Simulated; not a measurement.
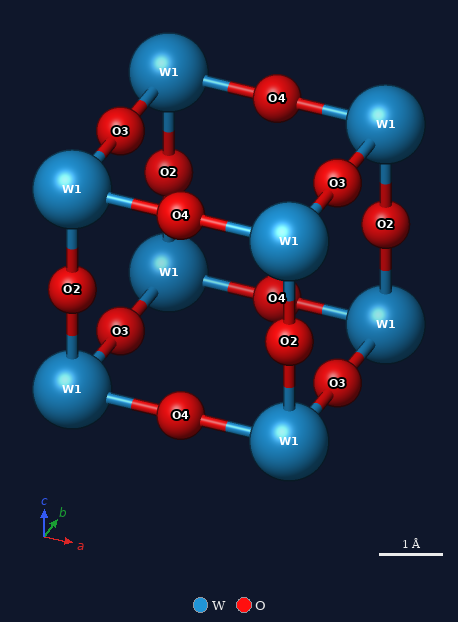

**Figure 1.** The input geometry of run A (ball-and-stick view of the cell of the calculation, seen at an oblique angle; atoms are numbered from 1 in the order of the input). Near neighbours in the crystal (not all of them lie inside the picture): W has 6 O at 1.89 Å; O has 2 W at 1.89 Å.

**WO₃: a failed or faulty run and its cure**

System: WO₃ (Pm-3m, 4 atoms in the cell, total charge −6).
Method of run A: DFT, r2SCAN, plane waves, PAW, no spin polarisation.

The structure derives from a Materials Project entry. Some settings of this run were made unusual or wrong on purpose. Text and figures count atoms from 1; the logs count them from 0 in places.

Input file, run A:
```yaml
crystal:
  lattice:
    - [3.7847758173, 0.0, 0.0]
    - [0.0, 3.7847758173, 0.0]
    - [0.0, 0.0, 3.7847758173]
  atoms:
    - { symbol: W, position: [0.0, 0.0, 0.0] }
    - { symbol: O, position: [0.0, 0.0, 0.5] }
    - { symbol: O, position: [0.0, 0.5, 0.0] }
    - { symbol: O, position: [0.5, 0.0, 0.0] }
basis:
  ecutwfc: 500
kpoints:
  mp_grid: { grid: [8, 8, 8] }
hamiltonian:
  xc: r2scan
scf:
  occupations: { method: gaussian, width: 0.02 }
  max_iter: 100
output:
  forces: true
  eigenvalues: true
  stress: true
total_charge: -6
```

Command:
```bash
dft run input.yaml --threads 1 --pin off --max-ram 1331MiB --backend cpu --events-out ev --progress --plain --runs-dir out
```

Hardware: 1 thread of an x86-64 CPU, shared host.

Output, shortened to warnings, some set-up lines, iterations and results (run A):
```
Basis set: ecut = 500 eV, 1357 PW (Γ), exchange–correlation on 120×120×120 points (64 copies of the dense FFT grid, shifted against one another)
Symmetry: 48 space group operations
k-points: 35 of 512
Initial density: superposition of atomic densities (neutral atoms scaled as one to the charged cell's electrons: chi_scale 0, normalization atom), corrected by the library's trained network
[...]
SCF iter   1: F=—  HF=-12079.680098 eV  |F-HF|=—  |Δ(HF+E_count)|=         —  Δρ=4.47e-1  dr2=1.70e2  dr2_τ=1.32e0  ethr=1.77e-3  ⟨swp⟩=6.5  Hψ=3905  notcnv=0
SCF iter   2: F=—  HF=-12037.697326 eV  |F-HF|=—  |Δ(HF+E_count)|=    4.20e1  Δρ=1.99e-1  dr2=1.01e1  dr2_τ=7.14e0  ethr=1.77e-3  ⟨swp⟩=5.7  Hψ=3060  notcnv=0  defer=9
SCF iter   3: F=—  HF=-12036.040177 eV  |F-HF|=—  |Δ(HF+E_count)|=    1.66e0  Δρ=3.52e-2  dr2=8.52e-1  dr2_τ=1.07e-1  ethr=1.77e-3  ⟨swp⟩=4.3  Hψ=2304  notcnv=0  defer=9
SCF iter   4: F=—  HF=-12035.898149 eV  |F-HF|=—  |Δ(HF+E_count)|=   1.42e-1  Δρ=1.55e-2  dr2=2.34e-1  dr2_τ=3.99e-3  ethr=1.77e-3  ⟨swp⟩=2.9  Hψ=1876  notcnv=0  defer=9
SCF iter   5: F=—  HF=-12035.872071 eV  |F-HF|=—  |Δ(HF+E_count)|=   2.61e-2  Δρ=1.27e-2  dr2=1.13e-1  dr2_τ=1.14e-3  ethr=6.17e-4  ⟨swp⟩=2.6  Hψ=1135  notcnv=0  defer=9
SCF iter   6: F=—  HF=-12035.846586 eV  |F-HF|=—  |Δ(HF+E_count)|=   2.55e-2  Δρ=5.96e-3  dr2=2.14e-2  dr2_τ=9.34e-4  ethr=2.99e-4  ⟨swp⟩=2.6  Hψ=1470  notcnv=0  defer=10
SCF iter   7: F=—  HF=-12035.843992 eV  |F-HF|=—  |Δ(HF+E_count)|=   2.59e-3  Δρ=1.17e-3  dr2=7.97e-4  dr2_τ=2.11e-5  ethr=5.63e-5  ⟨swp⟩=2.4  Hψ=1389  notcnv=0  defer=9
SCF iter   8: F=—  HF=-12035.844225 eV  |F-HF|=—  |Δ(HF+E_count)|=   2.33e-4  Δρ=1.97e-4  dr2=1.97e-5  dr2_τ=9.08e-7  ethr=2.10e-6  ⟨swp⟩=2.1  Hψ=1414  notcnv=0  defer=9
SCF iter   9: F=—  HF=-12035.844235 eV  |F-HF|=—  |Δ(HF+E_count)|=   9.53e-6  Δρ=2.92e-5  dr2=7.33e-7  dr2_τ=2.29e-8  ethr=5.19e-8  ⟨swp⟩=2.0  Hψ=1243  notcnv=0  defer=9
SCF iter  10: F=-12035.844235 eV  HF=-12035.844235 eV  |F-HF|=2.00e-10  |Δ(HF+E_count)|=   3.27e-8  Δρ=2.78e-6  dr2=5.66e-9  dr2_τ=4.91e-10  ethr=2.63e-10  ⟨swp⟩=8.9  Hψ=4780 …
SCF 1 converged in 10 iterations: F = -12035.844235 eV  dr2 = 5.66e-9
SCF converged after 10 iterations
Free energy (F): -12035.844235 eV
Harris-Foulkes:  -12035.844235 eV  (|F-HF|=2.00e-10)
Internal energy: -12035.842666 eV  (E = F + TS)
E sigma→0 (E₀):  -12035.843451 eV
Entropy (-TS):   -0.001569 eV (-0.392 meV/atom)
Fermi energy:    13.118610 eV
--- Per-component energies (eV) ---
  E_band       = -246.282714
  E_kinetic    = 1115.893807
  E_local      = -2809.450757  (includes V_loc(G=0)·N_el)
  E_nonlocal   = 166.278580
  E_hartree    = 1086.478100
  E_xc         = -531.506169
  E_vxc        = -666.200960  (∫ρ·V_xc dr)
  E_paw        = -9090.704675  (= ΣΔE_a)
  E_vpaw       = -264.579114  (= ΣTr[D̂ρ^β])
  E_aug_tail   = 0.003265  (compensation charges beyond the density's cutoff)
  E_vtau       = 38.819651  (kinetic-family band-sum trace: ∫τ·v_τ [+ j·A + Jᵃ·Aᵃ] dr)
  E_ewald      = -1972.151046
  E_core_change = -0.683772  (= ΣΔE_core)
  E_smearing   = -0.001569  (= −TS)
  E_closure    = 0.000000  (closes the sum)
  E_deformation_potential = -86.682508  (in the stress; not in F)
  Σ components = -12035.844235   (vs F -12035.844235, Δ=0.00e0)
--- Forces (eV/Å), atoms counted from 1 ---
  atom   1  W      0.00000000    -0.00000000     0.00000000
  atom   2  O     -0.00000000     0.00000000     0.00000000
  atom   3  O     -0.00000000    -0.00000000     0.00000000
  atom   4  O      0.00000000    -0.00000000    -0.00000000
  max |Σ_I F_I| component: 6.55e-29 eV/Å
--- Stress (GPa, compression-positive) ---
       40.097069       0.000000       0.000000
        0.000000      40.097069       0.000000
        0.000000       0.000000      40.097069
  P = ⅓ Tr σ = 40.0971 GPa (400.971 kbar)
```

### Diagnose this run and give a change of the input that cures it.

The input was spoiled on purpose: a charge that the system can't hold (`total_charge`). So large a charge makes the cell unphysical, and its energy depends on the uniform background. The run converged all the same; its numbers are those of the faulty input and shouldn't be used.

A run of the same system that converges differs from this input as follows (lines with − go, lines with + come):
```diff
-  max_iter: 100
-total_charge: -6
```

Output, shortened to warnings, some set-up lines, iterations and results (run B):
```
Basis set: ecut = 500 eV, 1357 PW (Γ), exchange–correlation on 120×120×120 points (64 copies of the dense FFT grid, shifted against one another)
Symmetry: 48 space group operations
k-points: 35 of 512
Initial density: superposition of atomic densities (neutral atoms: chi_scale 0, normalization atom), corrected by the library's trained network
[...]
SCF iter   1: F=—  HF=-12104.286807 eV  |F-HF|=—  |Δ(HF+E_count)|=         —  Δρ=1.36e-2  dr2=1.19e-1  dr2_τ=3.10e-1  ethr=1.77e-3  ⟨swp⟩=6.1  Hψ=3538  notcnv=0
SCF iter   2: F=—  HF=-12104.317606 eV  |F-HF|=—  |Δ(HF+E_count)|=   3.08e-2  Δρ=6.53e-3  dr2=7.74e-3  dr2_τ=8.78e-3  ethr=3.71e-4  ⟨swp⟩=2.5  Hψ=1512  notcnv=0
SCF iter   3: F=—  HF=-12104.318059 eV  |F-HF|=—  |Δ(HF+E_count)|=   4.54e-4  Δρ=3.02e-3  dr2=2.94e-3  dr2_τ=2.59e-4  ethr=2.42e-5  ⟨swp⟩=2.0  Hψ=1195  notcnv=0
SCF iter   4: F=—  HF=-12104.318198 eV  |F-HF|=—  |Δ(HF+E_count)|=   1.38e-4  Δρ=4.02e-4  dr2=6.04e-5  dr2_τ=9.19e-6  ethr=9.18e-6  ⟨swp⟩=2.1  Hψ=1132  notcnv=0
SCF iter   5: F=—  HF=-12104.318250 eV  |F-HF|=—  |Δ(HF+E_count)|=   5.22e-5  Δρ=1.43e-4  dr2=1.72e-5  dr2_τ=9.73e-7  ethr=1.89e-7  ⟨swp⟩=2.0  Hψ=1194  notcnv=0
SCF iter   6: F=—  HF=-12104.318252 eV  |F-HF|=—  |Δ(HF+E_count)|=   2.66e-6  Δρ=3.96e-5  dr2=1.15e-6  dr2_τ=1.59e-7  ethr=5.38e-8  ⟨swp⟩=2.6  Hψ=1096  notcnv=0
SCF iter   7: F=-12104.318253 eV  HF=-12104.318253 eV  |F-HF|=9.18e-8  |Δ(HF+E_count)|=   5.58e-7  Δρ=8.90e-6  dr2=6.76e-8  dr2_τ=7.38e-10  ethr=3.13e-10  ⟨swp⟩=3.9  Hψ=2977  …
SCF 1 converged in 7 iterations: F = -12104.318253 eV  dr2 = 6.76e-8
SCF converged after 7 iterations
Free energy (F): -12104.318253 eV
Harris-Foulkes:  -12104.318253 eV  (|F-HF|=9.18e-8)
Internal energy: -12104.318253 eV  (E = F + TS)
E sigma→0 (E₀):  -12104.318253 eV
Fermi energy:    6.373775 eV
--- Per-component energies (eV) ---
  E_band       = -375.988020
  E_kinetic    = 975.241931
  E_local      = -2706.243122  (includes V_loc(G=0)·N_el)
  E_nonlocal   = 139.376239
  E_hartree    = 998.476685
  E_xc         = -466.507728
  E_vxc        = -572.876117  (∫ρ·V_xc dr)
  E_paw        = -9071.830472  (= ΣΔE_a)
  E_vpaw       = -242.140601  (= ΣTr[D̂ρ^β])
  E_aug_tail   = 0.003032  (compensation charges beyond the density's cutoff)
  E_vtau       = 33.691979  (kinetic-family band-sum trace: ∫τ·v_τ [+ j·A + Jᵃ·Aᵃ] dr)
  E_ewald      = -1972.151046
  E_core_change = -0.683772  (= ΣΔE_core)
  E_smearing   = -0.000000  (= −TS)
  E_closure    = 0.000000  (closes the sum)
  Σ components = -12104.318253   (vs F -12104.318253, Δ=0.00e0)
--- Forces (eV/Å), atoms counted from 1 ---
  atom   1  W     -0.00000000     0.00000000    -0.00000000
  atom   2  O      0.00000000     0.00000000     0.00000000
  atom   3  O      0.00000000     0.00000000     0.00000000
  atom   4  O      0.00000000    -0.00000000     0.00000000
  max |Σ_I F_I| component: 1.95e-29 eV/Å
--- Stress (GPa, compression-positive) ---
        2.398455      -0.000000       0.000000
       -0.000000       2.398455      -0.000000
       -0.000000      -0.000000       2.398455
  P = ⅓ Tr σ = 2.3985 GPa (23.985 kbar)
```

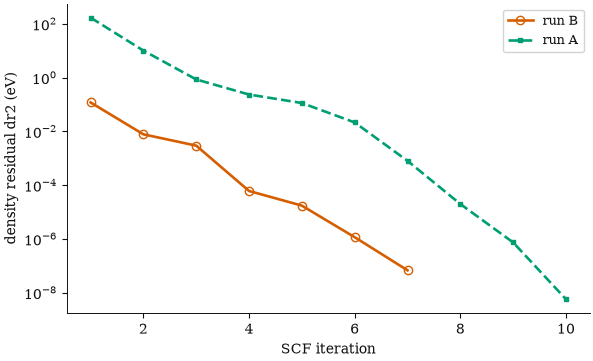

**Figure 2.** Convergence of the two runs: density residual dr2 against the SCF iteration. Run B takes 7 iterations in all, and run A takes 10.

The two runs side by side:

| quantity | run A | run B |
| --- | --- | --- |
| outcome | converged | converged |
| free energy per atom (eV) | −3008.9611 | −3026.0796 |
| gap on the mesh (eV) | 0.00 | 0.96 |
| pressure (GPa) | 40.10 | 2.40 |
| largest force (eV/Å) | 0.000 | 0.000 |
| SCF iterations | 10 | 7 |
| irreducible k-points | 35 | 35 |
| plane waves at Γ | 1357 | 1357 |
| wall time (shared host) | 14 s | 10 s |

The total energies belong to different systems, so their difference says nothing on which is more stable or more accurate. A gap of 0.96 eV opens on the mesh, where run A has none. The pressure goes from 40.10 to 2.40 GPa. A charged cell is computed with a uniform neutralising background, so its energy and pressure depend on the cell and aren't those of a real crystal. The SCF takes 7 iterations against 10.

Notes on run B: Spin–orbit coupling is left out, which matters for W.
